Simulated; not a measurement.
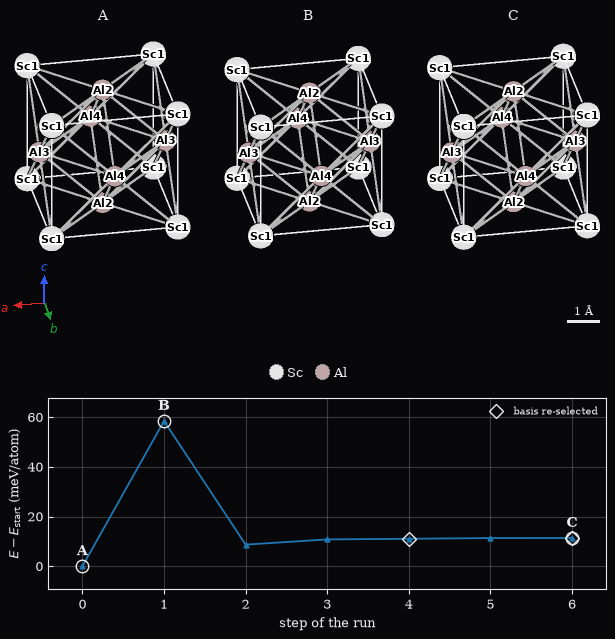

Frames of a relaxation of a crystal of ScAl$_{3}$ (set up in Pm-3m), marked on the history of the run. A ball-and-stick model of the cell of the calculation, seen from a free direction.

The run lets cell and atoms move.

These are results of an electronic-structure code, Kohn-Sham DFT of a periodic cell, PBEsol, built-in PAW, not measurements.

Input file:
```yaml
crystal:
  lattice:
    - [4.08780657, 0.0, 0.0]
    - [0.0, 4.08780657, 0.0]
    - [0.0, 0.0, 4.08780657]
  atoms:
    - { symbol: Sc, position: [0.0, 0.0, 0.0] }
    - { symbol: Al, position: [0.5, 0.5, 0.0] }
    - { symbol: Al, position: [0.0, 0.5, 0.5] }
    - { symbol: Al, position: [0.5, 0.0, 0.5] }
hamiltonian:
  xc: pbesol
  pseudopotentials: { kind: paw }
kpoints:
  mp_grid: { grid: [7, 7, 7] }
scf:
  occupations: { method: fermi_dirac, width: 0.05 }
output:
  forces: true
  stress: true
  eigenvalues: true
relax:
  f_tol: 0.01
  max_steps: 40
  cell: { stress_tol: 0.05, p_target: 5.0 }
```

Run as
```bash
dft run input.yaml --threads 2 --pin off --max-ram 5632MiB --backend cpu --events-out ev --progress --plain --runs-dir out
```

What happens along the run?

Answer. The energy rises by 11.3 meV per atom in 4 accepted moves (6 points after the start). With the target pressure of 5 GPa, the enthalpy E + pV changes by −20.4 meV per atom. All forces vanish by symmetry, so only the cell relaxes. The pressure goes from −1.12 to 5.00 GPa. At 2 points the geometry stayed and the basis and grid were re-selected for the new cell (energy shift of 0.2 meV per atom at most each time). The atoms keep their places relative to the cell (all moves are under 0.005 Å). The volume changes by −6.0 %, with a = b = c 4.088 → 4.005 Å (−2.0 %). Near-neighbour distances that change, for instance: Al2–Al3 2.891 → 2.832 Å, Sc1–Al2 2.891 → 2.832 Å. The space group stays Pm-3m (No. 221). Cost: 8.9 s on 2 threads of Arm Neoverse N1, on a shared host, peak memory 0.33 GiB. Energy changes below include the shifts from bases selected anew. From step 0 to 1: volume −11.2 %, energy +58.5 meV per atom. From step 1 to 6: volume +5.9 %, energy −47.1 meV per atom.
